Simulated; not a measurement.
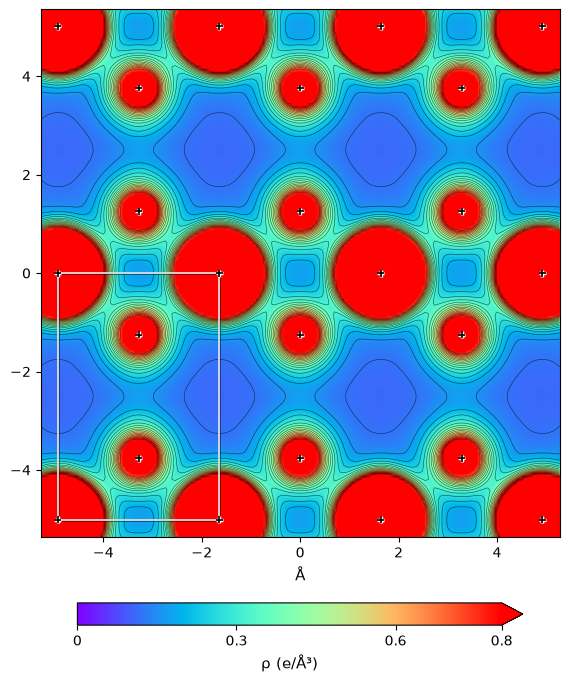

The valence pseudo-density on a plane through atoms (crosses mark nuclei in the plane).

The calculation used DFT r2SCAN, scalar-relativistic, plane waves, PAW.

Candidates:
A. Si, a = 4.06 Å, b = 4.06 Å, c = 6.34 Å, α = 90.00°, β = 90.00°, γ = 120.00°. Space group P6₃/mmc; a structure from a database of computed crystals, not necessarily the ambient phase; changed on purpose from its base cell (strain +0.0600 x Voigt [1, 1, 0, 0, 0, 0], atoms carried along); not relaxed (largest force 0.5 eV/Å); computed pressure about −8 GPa in this cell.
B. ZrH, a = 3.28 Å, b = 3.28 Å, c = 5.01 Å, α = 90.00°, β = 90.00°, γ = 90.00°. Space group P4₂/mmc; changed on purpose from its base cell (volume × 1.03, shape and atoms relaxed); computed pressure about −3 GPa in this cell.
C. TiSb, a = 4.10 Å, b = 4.10 Å, c = 6.22 Å, α = 90.00°, β = 90.00°, γ = 120.00°. Space group P6₃/mmc; changed on purpose from its base cell (volume × 1.03, shape and atoms relaxed); computed pressure about −3 GPa in this cell; computed without spin polarisation.

Q: Which system is this?

A: Candidate B: ZrH on the (100) plane of the conventional cell, which holds Zr and H. Zr–H (2.06 Å): ρ is about 0.49 e/Å³ halfway.

Wall-clock times with 4 atoms in the input: r2SCAN single point, 21 s; r2SCAN fixed-volume relaxation (2 runs), 82 s to 1.8 min each. They ran on one thread of various Arm Neoverse processors. Each time covers all that its run computed. The hosts were shared, so the times are rough. The program was a development build.
